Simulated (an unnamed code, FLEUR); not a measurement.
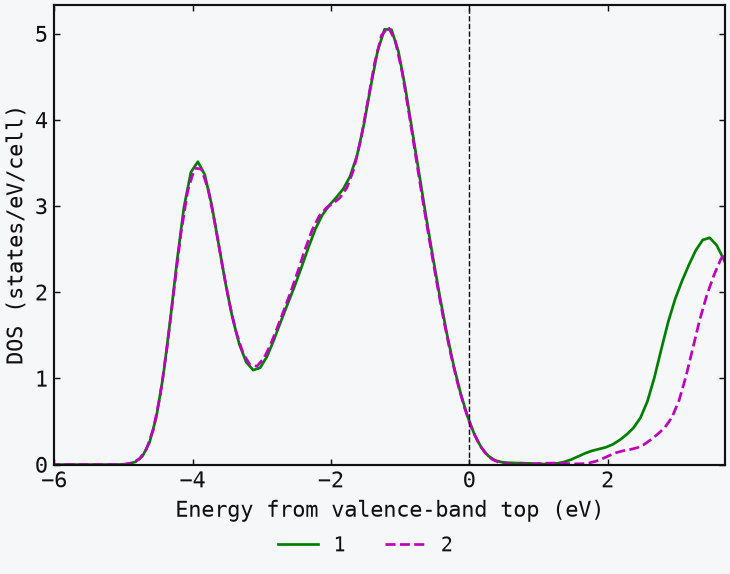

Total densities of states of wurtzite CdSe, space group P6_3mc (No. 186), 4 atoms in the cell (a = 4.300 Å, c = 7.020 Å (hexagonal axes)), by two methods on the same cell. The DOS curves are built from the levels of the k mesh with Gaussians 0.55 eV wide, which also blur the band edges; ripples of that width can come from the mesh. Each is counted from its own valence-band top.

Which curve is which? The methods: r2SCAN (unnamed code), PBE (FLEUR).

Answer. 1 is PBE (FLEUR); 2 is r2SCAN (unnamed code). PBE (FLEUR) gives a gap of 0.70 eV and r2SCAN (unnamed code) gives a gap of 1.20 eV.

Settings. PBE (FLEUR): all-electron, no spin polarisation, no spin-orbit coupling, 7×7×4 k mesh, Fermi-Dirac smearing of 0.05 eV (FLEUR MaX-R8.1 (later development tree)). r2SCAN (unnamed code): unnamed-code PAW, no spin polarisation, no spin-orbit coupling, 7×7×4 k mesh, 500 eV cutoff, Fermi-Dirac smearing of 0.05 eV (unnamed code).

Gaps are the smallest over all k points computed. The two runs differ in program as well. Spin-orbit coupling is left out, which matters for Se. LDA, GGA and most meta-GGA functionals understate gaps. r2SCAN (unnamed code): the PAW data sets were made with another functional.

Wall time with 4 atoms in the input: r2SCAN band structure in the unnamed code, 43 s on 2 threads of Arm Neoverse V1. The hosts were shared, so the times are rough. The unnamed code was a development build.
